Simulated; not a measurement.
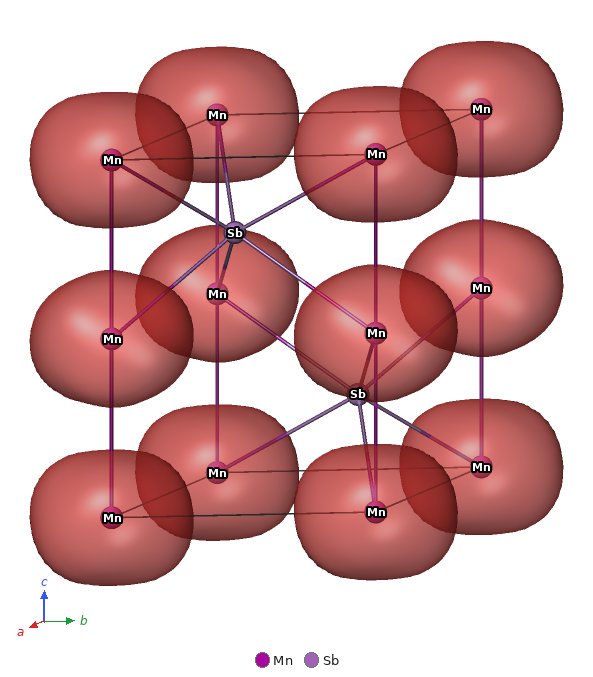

*MnSb. Isosurface of the magnetisation density (up minus down) at +0.05 e/Å³ (red), seen slightly off an axis. Sticks mark near contacts.*

Space group P6₃/mmc; spin-polarised.

Theory: DFT PBEsol, scalar-relativistic, plane waves, PAW.

Core electrons are frozen (PAW), and the valence fields are smoothed inside the atomic spheres.

Q: Where is the spin, and how is it ordered?

A: The largest spin moments sit on Mn: +2.9 μB (×2) in one cell of 4 atoms, with smaller moments on other sites: Sb (up to −0.09 μB): parallel moments (a ferromagnetic arrangement) in this solution. The cell of the calculation (4 atoms) carries 5.7 μB of net spin moment.
